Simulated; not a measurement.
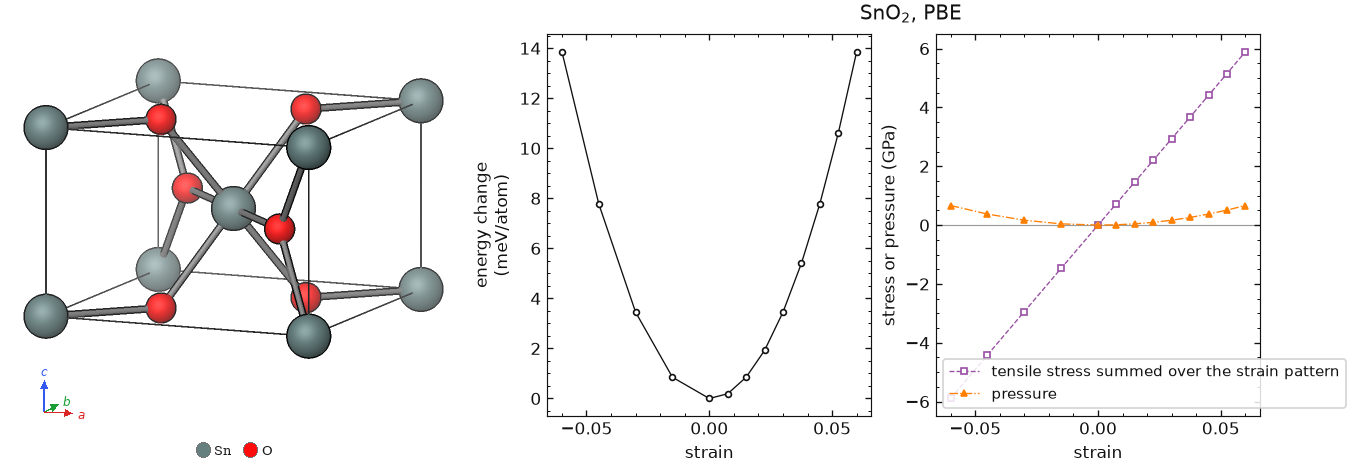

Calculation: homogeneous strain of a crystal along one Voigt pattern with engineering shear, fractional coordinates fixed, by plane-wave density functional theory with PAW datasets, free energies less that of the undisturbed cell, pressure positive in compression; scalar-relativistic. Level: PBE, no spin polarisation.

| setting | value |
| --- | --- |
| wave cutoff | 420 eV |
| k mesh | 6×6×8 |
| occupations | Gaussian |
| smearing width | 0.05 eV |
| k shift | (0, 0, 0) (mesh steps) |
| start | relaxed |
| strain pattern | (0, 0, 0, 0, 1, 0) (xx yy zz yz xz xy with engineering shear) |

The given structure:
```xyz
6
Lattice="4.8277 0.0000 0.0000 0.0000 4.8277 0.0000 0.0000 0.0000 3.2380" Properties=species:S:1:pos:R:3 pbc="T T T"
Sn    0.0000    0.0000    0.0000
Sn    2.4139    2.4139    1.6190
O     1.4802    1.4802    0.0000
O     0.9337    3.8941    1.6190
O     3.3475    3.3475    0.0000
O     3.8941    0.9337    1.6190
```

Caption: Energy change, tensile stress summed over the strain pattern and pressure against strain for SnO₂, space group P4_2/mnm (No. 136). The cell is drawn beside the plot.

The points at strain −0.045, −0.015, 0.03 and 0.06 follow from computed ones by symmetry.

The energy change is 13.86 meV/atom at strain −0.0600 and 13.86 meV/atom at 0.0600; the lowest computed point is at strain 0.0000 (0.00 meV/atom). The tensile stress summed over the strain pattern rises from −5.9 GPa at strain −0.0600 to 5.9 GPa at 0.0600, and changes sign near 0.000. The pressure goes from 0.666 GPa at strain −0.0600 to 0.666 GPa at 0.0600, not monotonically, with a low of 0.001 GPa at 0.0000. The slope of stress against strain at the start, which at zero pressure is the clamped-ion constant C55, is 97.9 GPa.

Timing: 8 of the runs behind this (PBE single point; inputs of 6 atoms) took 9.7 to 20 s of wall time each (median 15 s), on one thread of Arm Neoverse V1. Launch command: `dft run input.yaml --threads 1 --pin off --max-ram 2560MiB --backend cpu --events-out ev --progress --plain --runs-dir out`. The hosts were shared with other jobs. The program was a development build.
